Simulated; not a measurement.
A series of calculations on KCl

## 1. Scan

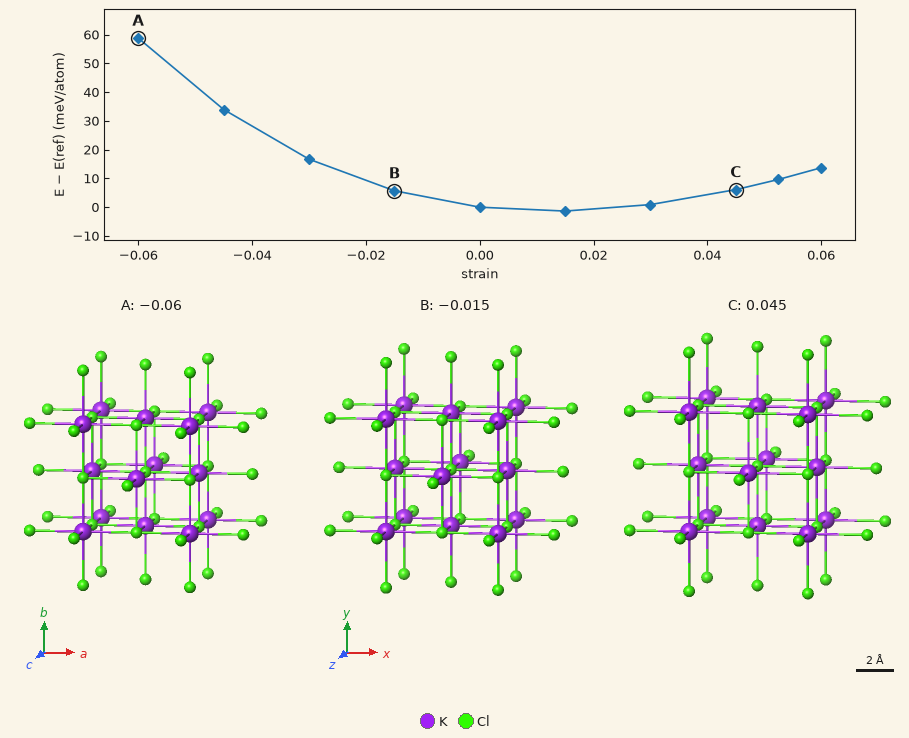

A scan of solid KCl (Fm-3m): the cell is strained equally along x and y, with the atoms kept at their fractional coordinates. x, y and z are the Cartesian axes of the input. The lettered frames are marked on the plot. The picture is a ball-and-stick view of the conventional cell (4 times the calculation's cell), seen along the c axis, with a slight tilt. Lengths and directions refer to the drawn axes.

These are results of an electronic-structure code, DFT PBE, scalar-relativistic, plane waves, PAW, not measurements. (plane-wave cutoff 420 eV; k-point mesh 6 × 6 × 6; occupations gaussian; smearing width 0.05 eV; no spin polarisation). Energies (free energies at the smearing named) are counted from the cell as listed in its source, which wasn't relaxed.

Describe the profile.

The lowest computed point lies at the strain 0.015 (−1.4 meV/atom). At the ends of the scan the energy is 58.8 meV/atom (−0.06) and 13.7 meV/atom (0.06). The curvature at zero strain, (1/V) d²E/dε², is about 100 GPa; it is C₁₁ + C₂₂ + 2C₁₂ with clamped ions. The distortion takes the space group from Fm-3m to I4/mmm. At the strain −0.06 the cell of the drawing goes a 6.312 → 5.933 Å, b 6.312 → 5.933 Å.

## 2. Scan

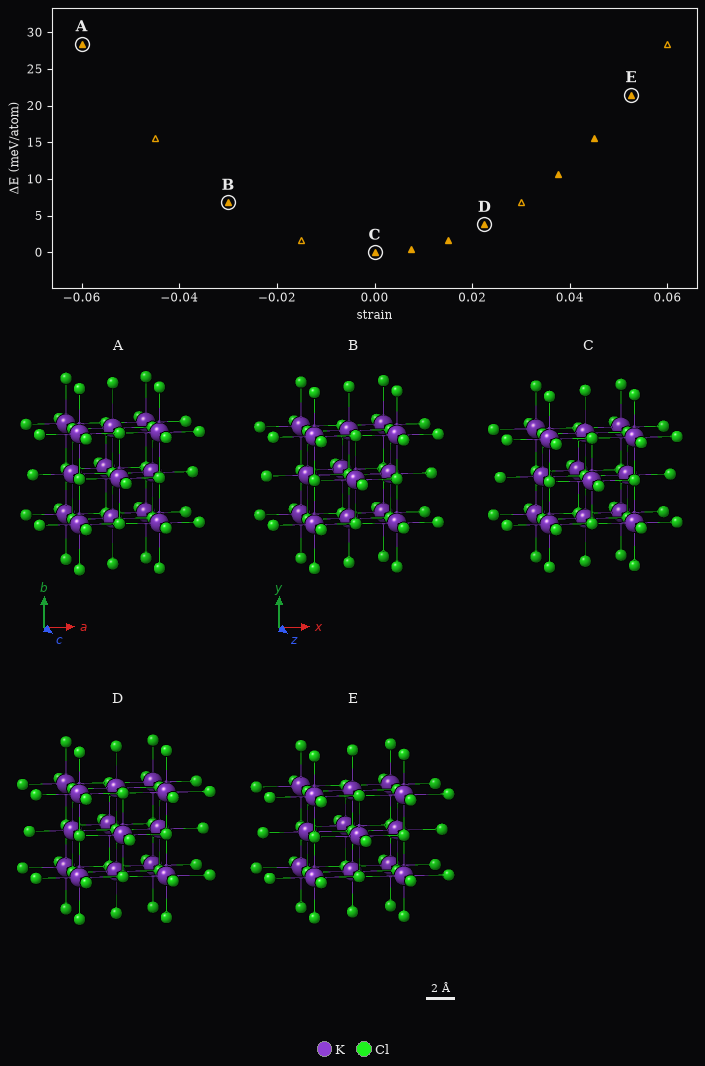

A scan of crystalline KCl (Fm-3m): the cell is strained along x and oppositely along y, with the atoms kept at their fractional coordinates. x, y and z are the Cartesian axes of the input. The lettered frames are marked on the plot. Hollow markers are points alike by symmetry, not computed again. A ball-and-stick model of the conventional cell (4 times the calculation's cell), seen along the c axis, with a slight tilt. Lengths and directions refer to the drawn axes.

All numbers below come from DFT r2SCAN, scalar-relativistic, plane waves, PAW. Set-up: plane-wave cutoff 500 eV; k-point mesh 6 × 6 × 6; occupations gaussian; smearing width 0.05 eV; no spin polarisation. Energies (free energies at the smearing named) are counted from the cell as listed in its source, which wasn't relaxed.

What does the scan show?

The lowest computed point lies at the strain 0.00 (0.0 meV/atom). The end points stand at 28.4 meV/atom (−0.06) and 28.4 meV/atom (0.06). The curvature at zero strain, (1/V) d²E/dε², is about 76 GPa; it is C₁₁ + C₂₂ − 2C₁₂ with clamped ions. The distortion takes the space group from Fm-3m to Fmmm. At the strain −0.06 the cell of the drawing goes a 6.312 → 5.933 Å, b 6.312 → 6.691 Å.

The computed points:

```tsv
strain	ΔE (meV/atom)
−0.0600	28.4
−0.0450	15.6
−0.0300	6.8
−0.0150	1.7
0.0000	0.0
0.0075	0.4
0.0150	1.7
0.0225	3.8
0.0300	6.8
0.0375	10.7
0.0450	15.6
0.0525	21.5
0.0600	28.4
```

Points that are alike by symmetry were computed once.

## 3. Energy map

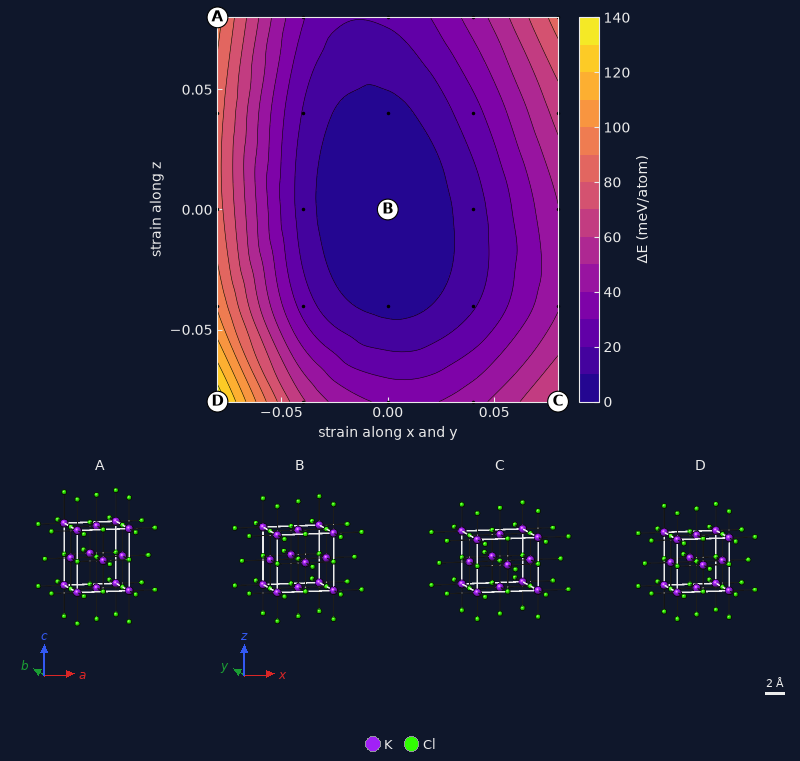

Energy scan for solid KCl (Fm-3m), in which the cell is strained equally along x and y and separately along z, with the atoms kept at their fractional coordinates. x, y and z are the Cartesian axes of the input. The map is interpolated between the computed points (dots). The lettered frames are marked on it. Style: ball-and-stick. Shown: the conventional cell (4 times the calculation's cell), slightly off an axis. Lengths and directions refer to the drawn axes.

These are results of DFT r2SCAN, scalar-relativistic, plane waves, PAW, not measurements. (plane-wave cutoff 500 eV; k-point mesh 6 × 6 × 6; occupations gaussian; smearing width 0.05 eV; no spin polarisation). Energies (free energies at the smearing named) are counted from the cell as listed in its source, which wasn't relaxed.

Q: What does the map show?

A: In pairs of (strain along x and y; strain along z): the lowest computed point lies at (0.000, 0.000) (0.0 meV/atom), the highest at (−0.080, −0.080) (137.4 meV/atom). The valley is tilted: raising the in-plane strain is made harder by raising the strain along z. Over the ranges scanned the energy rises more along the first axis, the in-plane strain. The pressure runs from −2.5 GPa at (0.080, 0.080) to 8.4 GPa at (−0.080, −0.080). The frames lie at A (−0.080, 0.080): 93.2 meV/atom, B (0.000, 0.000): 0.0 meV/atom, C (0.080, −0.080): 72.5 meV/atom, D (−0.080, −0.080): 137.4 meV/atom.

The computed points:

Rows: strain along x and y; columns: strain along z; values in meV/atom.

```csv
,−0.080,−0.040,0.000,0.040,0.080
−0.080,137.4,98.6,84.4,84.8,93.2
−0.040,61.7,26.6,15.9,19.5,31.0
0.000,38.2,7.0,0.0,7.0,21.6
0.040,46.3,19.0,15.7,26.3,44.2
0.080,72.5,49.1,49.6,63.7,84.9
```

Wall-clock times with 2 atoms in the input, where recorded: PBE single point (10 runs), 1.1 to 2.1 s each; r2SCAN single point (33 runs), 2.4 to 9.5 s each. They ran on one thread of Arm Neoverse V1 or Arm Neoverse V2. Launch command: `dft run input.yaml --threads 1 --pin off --max-ram 2560MiB --backend cpu --events-out ev --progress --plain --runs-dir out`. Each time covers all that its run computed. The hosts were shared, and the program was a development build.
